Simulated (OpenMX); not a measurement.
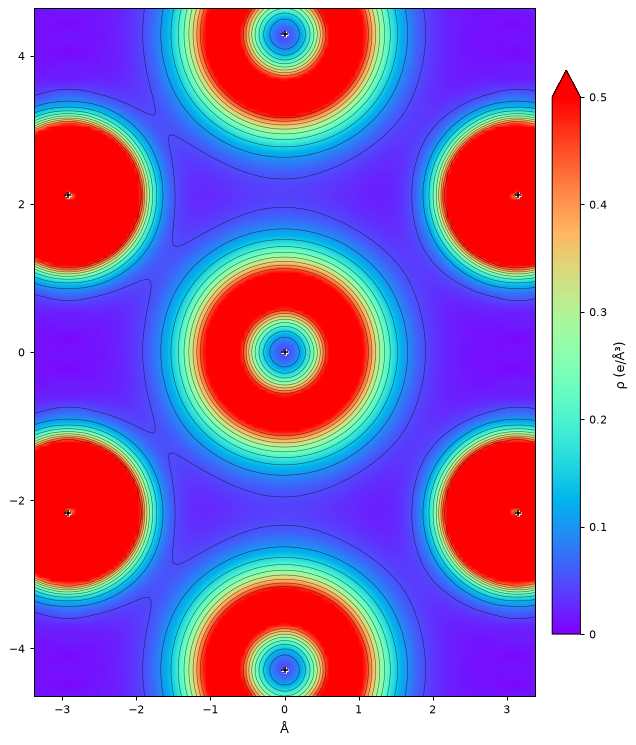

The valence electron density on a plane through atoms (crosses mark nuclei in the plane).

Theory: Kohn-Sham DFT of a periodic cell, PBE, OpenMX 2013 PBE set in OpenMX 3.8.5.

Candidates:
A. KI, a = 6.07 Å, b = 6.07 Å, c = 4.29 Å, α = 90.00°, β = 90.00°, γ = 90.00°. Space group P1; a structure from a database of computed crystals, not necessarily the ambient phase; changed on purpose from its base cell (atoms moved at random by about 0.05 A).
B. GeSe, a = 3.82 Å, b = 4.38 Å, c = 10.79 Å, α = 90.00°, β = 90.00°, γ = 90.00°. Space group P1; changed on purpose from its base cell (atoms moved at random by about 0.05 A); not relaxed (largest force 0.8 eV/Å); computed pressure about 5 GPa in this cell.
C. ZrS₂, a = 3.69 Å, b = 3.69 Å, c = 6.04 Å, α = 90.00°, β = 90.00°, γ = 120.00°. Space group P-3m1; a cell that goes back to a database of computed crystals (as listed there, or changed since), not necessarily the ambient phase; not relaxed (largest force 0.5 eV/Å); computed pressure about 3 GPa in this cell.

### Which candidate gave the map?

Candidate A: KI on the (010) plane of the standardised cell, which holds I and K. K–I (3.64 Å): ρ is about 0.07 e/Å³ halfway, with its minimum of 0.05 e/Å³ about 1.6 Å from K. K–I (3.82 Å): ρ is about 0.05 e/Å³ halfway, with its minimum of 0.04 e/Å³ about 1.7 Å from K.

Wall-clock times: PBE band structure (3 atoms), 56 s; PBE single point (2 runs, 2 to 8 atoms), 58 s to 4.3 min each. They ran on one thread of Arm Neoverse V2. Launch command of the longest: `openmx GeSe.dat -nt 1 > GeSe.std`. The times give a sense of scale, and aren't a controlled comparison. The hosts were shared, so the times are rough.
